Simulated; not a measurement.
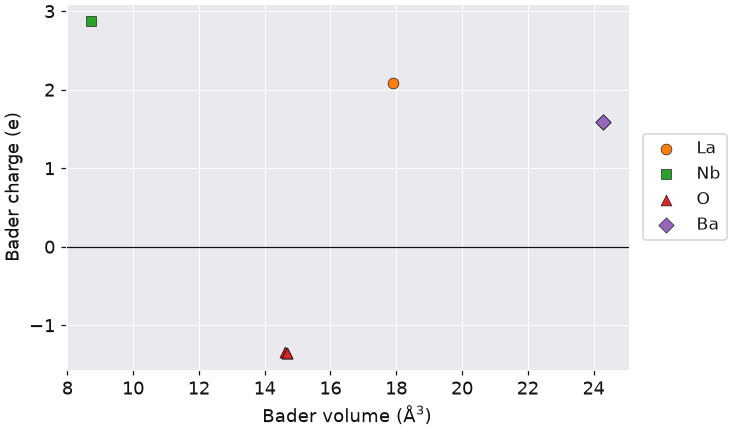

Bader charges of the atoms (positive: electrons lost), against the volumes of their basins. System: Ba₂LaNbO₆, space group C2/m (No. 12), 10 atoms in the cell, a database entry, rescaled. Level of theory: DFT with r2SCAN, PAW plane waves, no spin polarisation, 5×5×5 k mesh, 500 eV cutoff.

The Bader charges are Nb +2.88 e, La +2.08 e, Ba +1.58 e and O −1.35 e. Summed over the cell, Ba gives up most (3.2 e) and O takes most (8.1 e). Ba has the largest basins, 24.3 Å³ on average, and Nb the smallest, 8.7 Å³.

The atoms aren't at rest in this cell (largest force 1.7 eV/Å), so the relaxed material can differ.

Timing: the run behind this (10 atoms in its input) needed 1.9 min on one thread (processor not recorded). The program was a development build.
